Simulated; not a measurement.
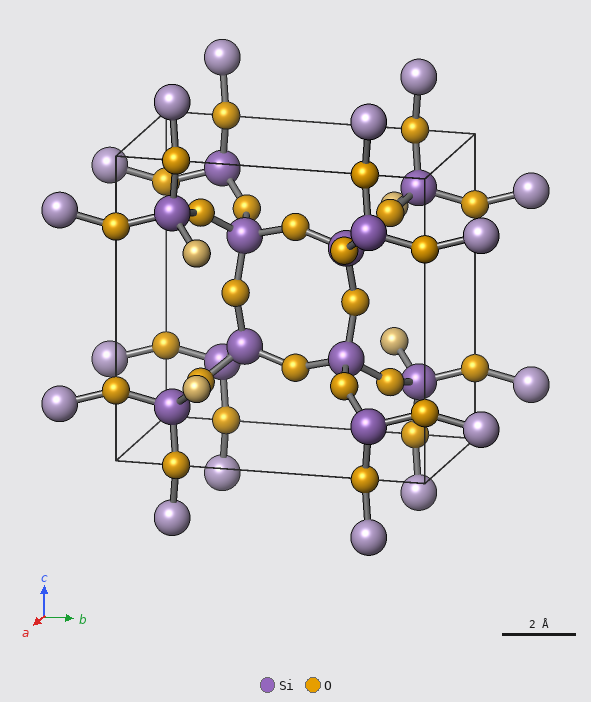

The starting structure (ball-and-stick view of the cell of the calculation, seen slightly off an axis; neighbours outside the cell are drawn fainter). An atom can appear more than once, as a periodic image.

## SiO2: geometry relaxation (part 1 of 2)

- system: SiO2 (Pnnm, 24 atoms in the cell)
- method: DFT LDA, scalar-relativistic, plane waves, PAW

The structure derives from a Materials Project entry. The run did not end well. It belongs to a series of runs on one base structure; here: volume × 1.06, shape and atoms relaxed.

## Log
```
Engine: dft, x86_64-unknown-linux-gnu
Pseudopotentials: kind: paw
Pseudopotential: Si, paw, valence charge 4, recommended cutoff 420 eV (normal), Si.paw
Pseudopotential: O, paw, valence charge 6, recommended cutoff 420 eV (normal), O.paw
Functional definition: SPW92
  exchange = slater_x
  correlation = pw_c
Crystal: 24 atoms, lattice volume = 391.120 Å³
Basis set: ecut = 420 eV, 7665 PW (Γ)
Bands: 88, of which v1, the nominal top of the filled ones, is band 64 counted from 1 (63 counted from 0)
Symmetry: 8 space group operations
Space group: Pnnm (ITA 58), of the structure as read, at distance tolerance 7.3e-5 Å
k-points: 36 of 96
Non-local potential: Si, projectors of the file, l = 0: 2, l = 1: 2, l = 2: 2
Non-local potential: O, projectors of the file, l = 0: 2, l = 1: 2, l = 2: 1
PAW form: soft (Blöchl's): semilocal exchange-correlation on the pseudo side does not see the compensation charge
PAW frozen core: Si, regenerated for the run's functional, and the local potential with it (the file was generated under x = pbe(κ = 0.804, μ = 0.2195149727645171), c = pbe(β = 0.06672455060314922))
PAW frozen core: O, regenerated for the run's functional, and the local potential with it (the file was generated under x = pbe(κ = 0.804, μ = 0.2195149727645171), c = pbe(β = 0.06672455060314922))
PAW one-centre angular grid: Si, 110 points (default); XC on 64 Gauss nodes
PAW one-centre angular grid: O, 110 points (default); XC on 64 Gauss nodes
Initial density: superposition of atomic densities (neutral atoms: chi_scale 0, normalization atom), corrected by the library's trained network
Initial wavefunctions: pseudopotential atomic-orbital guess
Functional: x = slater, c = lda
SCF iter   1: F=—  HF=-13781.352854 eV  |F-HF|=—  |Δ(HF+E_count)|=         —  Δρ=1.17e-2  dr2=4.80e-1  ethr=1.77e-3  ⟨swp⟩=7.3  Hψ=16148  notcnv=0  defer=275
preconditioner: auto → Resta (q_TF=auto, 2.265 Å⁻¹)  ε∞=2.8  [insulator: Δε(μ)=5.216 eV  Ē_g=16.024 eV  σ=0.020 eV  W_gap=1.00  n_scr=74 (ndim 8)  ℏωp=21.2 eV  f_vac=0.296  D(μ)=0.00/eV (n_scr^D=0)  ε∞_Penn≈2.8]
SCF iter   2: F=—  HF=-13781.215086 eV  |F-HF|=—  |Δ(HF+E_count)|=   1.38e-1  Δρ=3.21e-3  dr2=1.28e-2  ethr=3.75e-4  ⟨swp⟩=2.4  Hψ=5625  notcnv=0  defer=672
SCF iter   3: F=—  HF=-13781.211704 eV  |F-HF|=—  |Δ(HF+E_count)|=   3.38e-3  Δρ=1.36e-3  dr2=4.29e-3  ethr=1.00e-5  ⟨swp⟩=2.1  Hψ=4258  notcnv=0  defer=672
SCF iter   4: F=—  HF=-13781.210885 eV  |F-HF|=—  |Δ(HF+E_count)|=   8.19e-4  Δρ=5.75e-4  dr2=8.23e-4  ethr=3.35e-6  ⟨swp⟩=1.6  Hψ=2531  notcnv=0  defer=672
SCF iter   5: F=—  HF=-13781.210757 eV  |F-HF|=—  |Δ(HF+E_count)|=   1.28e-4  Δρ=1.66e-4  dr2=9.39e-5  ethr=6.43e-7  ⟨swp⟩=2.7  Hψ=5056  notcnv=0  defer=672
SCF iter   6: F=—  HF=-13781.210696 eV  |F-HF|=—  |Δ(HF+E_count)|=   6.07e-5  Δρ=2.06e-5  dr2=2.50e-6  ethr=7.34e-8  ⟨swp⟩=2.0  Hψ=4087  notcnv=0  defer=672
SCF iter   7: F=—  HF=-13781.210701 eV  |F-HF|=—  |Δ(HF+E_count)|=   4.96e-6  Δρ=4.77e-6  dr2=1.29e-7  ethr=1.95e-9  ⟨swp⟩=2.0  Hψ=4058  notcnv=0  defer=672
SCF iter   8: F=-13781.210701 eV  HF=-13781.210701 eV  |F-HF|=5.44e-9  |Δ(HF+E_count)|=   3.33e-7  Δρ=2.45e-6  dr2=2.21e-8  ethr=7.81e-11  ⟨swp⟩=18.8  Hψ=28341  notcnv=0
SCF 1 converged in 8 iterations: F = -13781.210701 eV  dr2 = 2.21e-8
  greatest PAW one-centre occupation: 0.855 electrons in one spin orbital (limit 2), on the O atom at site 19 (counted from 0), in its partial waves of l = 0
relax step   1: F+E_penalty+E_count = -13781.21070116 eV  Δ(F+E_penalty+E_count) = +0.000e0 eV  max|allowed force component| = 2.555e-1 eV/Å  Δτ_max = 0.0000 Å  P = -4.648 GPa  Ω = 391.120 Å³  fix = [volume]  reactions: volume -4.648 GPa  (8 SCF iters, dr2 threshold 1.00e-7 eV, accepted)
Initial density: handed on by an earlier stage of this run
Initial wavefunctions: those handed on with the density
iter 1 solved again at ethr=1.35e-5 eV; its pass at ethr=3.10e-3 eV (dr2=1.72e-2 eV) is discarded
SCF iter   1: F=—  HF=-13781.260274 eV  |F-HF|=—  |Δ(HF+E_count)|=         —  Δρ=2.80e-3  dr2=1.76e-2  ethr=1.35e-5  ⟨swp⟩=5.0  Hψ=16036  notcnv=0  defer=2
preconditioner: auto → Resta (q_TF=auto, 2.265 Å⁻¹)  ε∞=2.7  [insulator: Δε(μ)=5.421 eV  Ē_g=16.194 eV  σ=0.020 eV  W_gap=1.00  n_scr=74 (ndim 8)  ℏωp=21.2 eV  f_vac=0.290  D(μ)=0.00/eV (n_scr^D=0)  ε∞_Penn≈2.7]
SCF iter   2: F=—  HF=-13781.255516 eV  |F-HF|=—  |Δ(HF+E_count)|=   4.76e-3  Δρ=1.41e-3  dr2=4.23e-3  ethr=1.35e-5  ⟨swp⟩=2.2  Hψ=4894  notcnv=0
SCF iter   3: F=—  HF=-13781.254366 eV  |F-HF|=—  |Δ(HF+E_count)|=   1.15e-3  Δρ=4.09e-4  dr2=4.26e-4  ethr=3.31e-6  ⟨swp⟩=2.1  Hψ=4695  notcnv=0
SCF iter   4: F=—  HF=-13781.254184 eV  |F-HF|=—  |Δ(HF+E_count)|=   1.81e-4  Δρ=7.18e-5  dr2=1.23e-5  ethr=3.32e-7  ⟨swp⟩=2.0  Hψ=5132  notcnv=0
SCF iter   5: F=-13781.254188 eV  HF=-13781.254188 eV  |F-HF|=1.49e-7  |Δ(HF+E_count)|=   3.30e-6  Δρ=2.26e-5  dr2=1.70e-6  ethr=1.87e-9  ⟨swp⟩=16.1  Hψ=28485  notcnv=0
SCF 2 converged in 5 iterations: F = -13781.254188 eV  dr2 = 1.70e-6
  greatest PAW one-centre occupation: 0.856 electrons in one spin orbital (limit 2), on the O atom at site 23 (counted from 0), in its partial waves of l = 0
relax step   2: F+E_penalty+E_count = -13781.25418760 eV  Δ(F+E_penalty+E_count) = -4.349e-2 eV  max|allowed force component| = 1.972e-1 eV/Å  Δτ_max = 0.0228 Å  P = -3.970 GPa  Ω = 391.120 Å³  energy of the carried Pulay correction = +1.584e-15 eV  fix = [volume]  reactions: volume -3.970 GPa  (5 SCF iters, dr2 threshold 2.40e-6 eV, accepted)
iter 1 solved again at ethr=1.72e-4 eV; its pass at ethr=3.10e-3 eV (dr2=2.20e-1 eV) is discarded
SCF iter   1: F=—  HF=-13781.385856 eV  |F-HF|=—  |Δ(HF+E_count)|=         —  Δρ=9.73e-3  dr2=2.27e-1  ethr=1.72e-4  ⟨swp⟩=3.7  Hψ=15664  notcnv=0
preconditioner: auto → Resta (q_TF=auto, 2.265 Å⁻¹)  ε∞=2.7  [insulator: Δε(μ)=5.520 eV  Ē_g=16.361 eV  σ=0.020 eV  W_gap=1.00  n_scr=74 (ndim 8)  ℏωp=21.2 eV  f_vac=0.295  D(μ)=0.00/eV (n_scr^D=0)  ε∞_Penn≈2.7]
SCF iter   2: F=—  HF=-13781.318655 eV  |F-HF|=—  |Δ(HF+E_count)|=   6.72e-2  Δρ=4.69e-3  dr2=5.09e-2  ethr=1.72e-4  ⟨swp⟩=3.8  Hψ=6020  notcnv=0
SCF iter   3: F=—  HF=-13781.303923 eV  |F-HF|=—  |Δ(HF+E_count)|=   1.47e-2  Δρ=1.66e-3  dr2=6.94e-3  ethr=3.98e-5  ⟨swp⟩=3.4  Hψ=6576  notcnv=0
SCF iter   4: F=—  HF=-13781.302076 eV  |F-HF|=—  |Δ(HF+E_count)|=   1.85e-3  Δρ=2.91e-4  dr2=2.36e-4  ethr=5.42e-6  ⟨swp⟩=2.0  Hψ=5973  notcnv=0  defer=4
SCF iter   5: F=—  HF=-13781.302053 eV  |F-HF|=—  |Δ(HF+E_count)|=   2.31e-5  Δρ=1.39e-4  dr2=5.69e-5  ethr=1.84e-7  ⟨swp⟩=2.0  Hψ=4729  notcnv=0  defer=4
SCF iter   6: F=—  HF=-13781.302050 eV  |F-HF|=—  |Δ(HF+E_count)|=   3.36e-6  Δρ=3.59e-5  dr2=5.96e-6  ethr=4.44e-8  ⟨swp⟩=2.0  Hψ=5049  notcnv=0  defer=4
SCF iter   7: F=-13781.302055 eV  HF=-13781.302054 eV  |F-HF|=3.32e-7  |Δ(HF+E_count)|=   4.81e-6  Δρ=7.49e-6  dr2=2.72e-7  ethr=1.87e-9  ⟨swp⟩=13.8  Hψ=25861  notcnv=0
SCF 3 converged in 7 iterations: F = -13781.302055 eV  dr2 = 2.72e-7
  greatest PAW one-centre occupation: 0.857 electrons in one spin orbital (limit 2), on the O atom at site 23 (counted from 0), in its partial waves of l = 0
relax step   3: F+E_penalty+E_count = -13781.30205469 eV  Δ(F+E_penalty+E_count) = -4.787e-2 eV  max|allowed force component| = 5.137e-1 eV/Å  Δτ_max = 0.0853 Å  P = -1.362 GPa  Ω = 391.120 Å³  energy of the carried Pulay correction = -2.640e-16 eV  fix = [volume]  reactions: volume -1.362 GPa  (7 SCF iters, dr2 threshold 2.40e-6 eV, accepted)
Basis set: ecut = 420 eV, 7673 PW (Γ)
iter 1 solved again at ethr=4.31e-5 eV; its pass at ethr=3.10e-3 eV (dr2=5.52e-2 eV) is discarded
SCF iter   1: F=—  HF=-13781.372191 eV  |F-HF|=—  |Δ(HF+E_count)|=         —  Δρ=4.50e-3  dr2=5.82e-2  ethr=4.31e-5  ⟨swp⟩=4.5  Hψ=17005  notcnv=0
preconditioner: auto → Resta (q_TF=auto, 2.265 Å⁻¹)  ε∞=2.7  [insulator: Δε(μ)=5.481 eV  Ē_g=16.354 eV  σ=0.020 eV  W_gap=1.00  n_scr=74 (ndim 8)  ℏωp=21.2 eV  f_vac=0.298  D(μ)=0.00/eV (n_scr^D=0)  ε∞_Penn≈2.7]
SCF iter   2: F=—  HF=-13781.352978 eV  |F-HF|=—  |Δ(HF+E_count)|=   1.92e-2  Δρ=2.14e-3  dr2=1.29e-2  ethr=4.31e-5  ⟨swp⟩=3.6  Hψ=5859  notcnv=0
SCF iter   3: F=—  HF=-13781.348499 eV  |F-HF|=—  |Δ(HF+E_count)|=   4.48e-3  Δρ=8.24e-4  dr2=1.79e-3  ethr=1.01e-5  ⟨swp⟩=2.5  Hψ=5782  notcnv=0
SCF iter   4: F=—  HF=-13781.347968 eV  |F-HF|=—  |Δ(HF+E_count)|=   5.32e-4  Δρ=1.65e-4  dr2=8.17e-5  ethr=1.40e-6  ⟨swp⟩=2.0  Hψ=5075  notcnv=0
SCF iter   5: F=—  HF=-13781.347975 eV  |F-HF|=—  |Δ(HF+E_count)|=   7.49e-6  Δρ=5.36e-5  dr2=9.76e-6  ethr=6.38e-8  ⟨swp⟩=2.7  Hψ=5565  notcnv=0
SCF iter   6: F=-13781.347978 eV  HF=-13781.347977 eV  |F-HF|=8.89e-7  |Δ(HF+E_count)|=   2.01e-6  Δρ=1.99e-5  dr2=1.72e-6  ethr=1.87e-9  ⟨swp⟩=15.3  Hψ=30271  notcnv=0
SCF 4 converged in 6 iterations: F = -13781.347978 eV  dr2 = 1.72e-6
  Residual-converged pass: ⟨swp⟩=1.0  Hψ=3313  notcnv=0  max |occ|·‖R‖ = 7.1e-9 eV (tolerance 1.0e-8 eV)  dr2=1.72e-6  dr2_onsite=5.70e-8  max |Δocc| = 0.0e0
  greatest PAW one-centre occupation: 0.856 electrons in one spin orbital (limit 2), on the O atom at site 22 (counted from 0), in its partial waves of l = 0
relax step   4: F+E_penalty+E_count = -13781.34797816 eV  Δ(F+E_penalty+E_count) = -4.592e-2 eV  max|allowed force component| = 1.495e-2 eV/Å  Δτ_max = 0.0400 Å  P = -0.821 GPa  Ω = 391.120 Å³  energy of the carried Pulay correction = +5.281e-16 eV  fix = [volume]  reactions: volume -0.821 GPa  (6 SCF iters, dr2 threshold 2.40e-6 eV, accepted)
iter 1 solved again at ethr=3.83e-7 eV; its pass at ethr=3.10e-3 eV (dr2=4.90e-4 eV) is discarded
SCF iter   1: F=—  HF=-13781.348582 eV  |F-HF|=—  |Δ(HF+E_count)|=         —  Δρ=4.23e-4  dr2=5.43e-4  ethr=3.83e-7  ⟨swp⟩=4.1  Hψ=13209  notcnv=0  defer=1
```

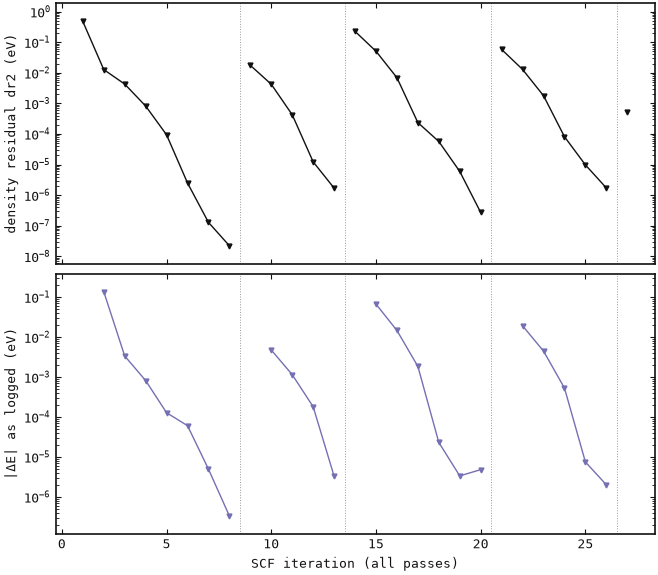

Convergence of the self-consistent field: density residual dr2 and size of the energy change against the SCF iteration. Dotted lines part the SCF passes that the log prints in full.

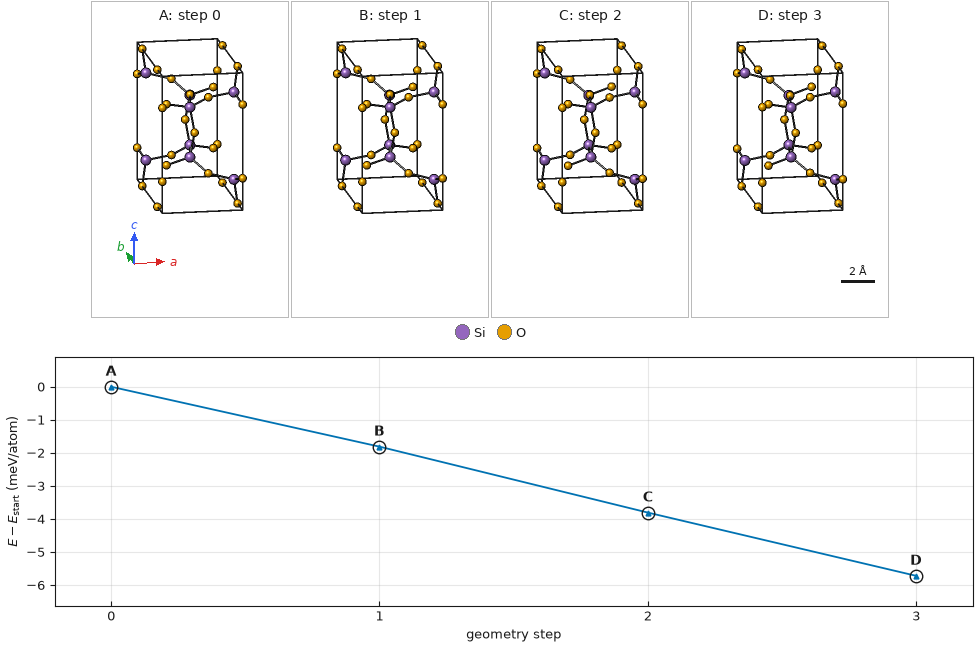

Frames of the relaxation (ball-and-stick view of the cell of the calculation, seen slightly off an axis) above the curves, on which the letters mark them (the first geometry is step 0 here and step 1 in the log).

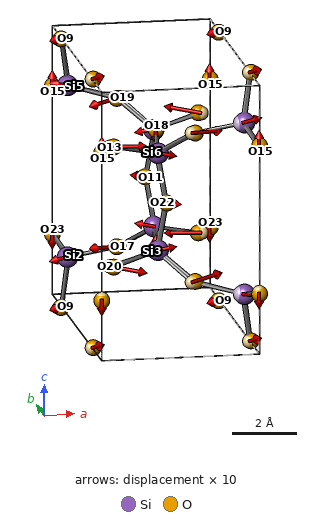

Start (faint) and end (solid) with the displacements (without the part carried along by the change of the cell) as red arrows, magnified 10 times (ball-and-stick view of the cell of the calculation, seen slightly off an axis). The run was cut off at its time limit before it had confirmed the relaxation, so the last structure need not be the relaxed one. The energy falls by 5.7 meV per atom in 3 geometry steps. Largest force component: 0.26 eV/Å at the start, 0.015 eV/Å at the end. Pressure: −4.65 GPa at the start and −0.82 GPa at the end. The largest moves relative to the cell, 0.13 Å, are those of 8 atoms (O13, O14, O16, O17 and others). Largest moves by element: O 0.13 Å, Si 0.07 Å. The drawn cell changes at constant volume: a 5.036 → 5.052 Å (+0.3 %), b 8.898 → 8.879 Å (−0.2 %), c 8.728 → 8.720 Å (−0.1 %). Distances before and after: Si1–O12 1.621 → 1.607 Å. Among the angles that change: Si4–O21–Si6 145.8° → 150.7°, Si4–O15–Si5 149.4° → 152.5°. The space group stays Pnnm (No. 58). (Atoms are counted from 1 in the order of the input.)

```
preconditioner: auto → Resta (q_TF=auto, 2.265 Å⁻¹)  ε∞=2.7  [insulator: Δε(μ)=5.469 eV  Ē_g=16.346 eV  σ=0.020 eV  W_gap=1.00  n_scr=74 (ndim 8)  ℏωp=21.2 eV  f_vac=0.299  D(μ)=0.00/eV (n_scr^D=0)  ε∞_Penn≈2.7]
Step cancelled. What follows is not a result of the run: it is the report of the last solve that finished, which converged after 6 SCF iterations.
Free energy (F): -13781.347978 eV
Harris-Foulkes:  -13781.347977 eV  (|F-HF|=8.89e-7)
Internal energy: -13781.347978 eV  (E = F + TS)
E sigma→0 (E₀):  -13781.347978 eV
Fermi energy:    2.747802 eV
--- Per-component energies (eV) ---
  E_band       = -881.417410
  E_kinetic    = 3205.192818
  E_local      = -10418.064865  (includes V_loc(G=0)·N_el)
  E_nonlocal   = 1004.286223
  E_hartree    = 3921.133937
  E_xc         = -1604.532839
  E_vxc        = -1877.535516  (∫ρ·V_xc dr)
  E_paw        = -6265.697248  (= ΣΔE_a)
  E_vpaw       = -637.514909  (= ΣTr[D̂ρ^β])
  E_aug_tail   = 0.042778  (compensation charges beyond the density's cutoff)
  E_ewald      = -3625.934171
  E_core_change = 2.225390  (= ΣΔE_core)
  E_smearing   = -0.000000  (= −TS)
  E_closure    = -0.000000  (closes the sum)
  Σ components = -13781.347978   (vs F -13781.347978, Δ=0.00e0)
--- Forces (eV/Å), atoms counted from 1 ---
  atom   1  Si    -0.01071312    -0.00212106    -0.01220193
  atom   2  Si     0.01071312     0.00212106    -0.01220193
  atom   3  Si    -0.01071312     0.00212106     0.01220193
  atom   4  Si    -0.01071312    -0.00212106     0.01220193
  atom   5  Si     0.01071312     0.00212106     0.01220193
  atom   6  Si    -0.01071312     0.00212106    -0.01220193
  atom   7  Si     0.01071312    -0.00212106     0.01220193
  atom   8  Si     0.01071312    -0.00212106    -0.01220193
  atom   9  O     -0.01196656    -0.01494719     0.00000000
  atom  10  O      0.00000000     0.00000000    -0.01035609
  atom  11  O     -0.01196656     0.01494719    -0.00000000
  atom  12  O      0.01196656     0.01494719    -0.00000000
  atom  13  O      0.00837333     0.00609226     0.01086957
  atom  14  O     -0.00837333    -0.00609226     0.01086957
  atom  15  O      0.00000000    -0.00000000    -0.01035609
  atom  16  O      0.00837333    -0.00609226     0.01086957
  atom  17  O     -0.00837333     0.00609226     0.01086957
  atom  18  O      0.00000000    -0.00000000     0.01035609
  atom  19  O     -0.00837333     0.00609226    -0.01086957
  atom  20  O      0.00837333     0.00609226    -0.01086957
  atom  21  O      0.00837333    -0.00609226    -0.01086957
  atom  22  O      0.01196656    -0.01494719     0.00000000
  atom  23  O     -0.00000000     0.00000000     0.01035609
  atom  24  O     -0.00837333    -0.00609226    -0.01086957
  max |Σ_I F_I| component: 5.20e-18 eV/Å
--- Stress (GPa, compression-positive) ---
       -1.469869       0.000000       0.000000
        0.000000      -1.424916       0.000000
        0.000000       0.000000      -1.518025
  P = ⅓ Tr σ = -1.4709 GPa (-14.709 kbar)
--- Band table (eV; the first three rows and the last of 36) ---
```

Run time: the LDA fixed-volume relaxation behind this (24 atoms in its input) was stopped at its time limit after 4.2 min of wall time on 4 threads of Intel Xeon at 2.5 GHz (Skylake/Cascade Lake), with a peak memory of 1.6 GiB. Command: `dft run input.yaml --threads 4 --pin off --max-ram 10240MiB --backend cpu --events-out ev --progress --plain --runs-dir out`. The host was shared, and the program was a development build.
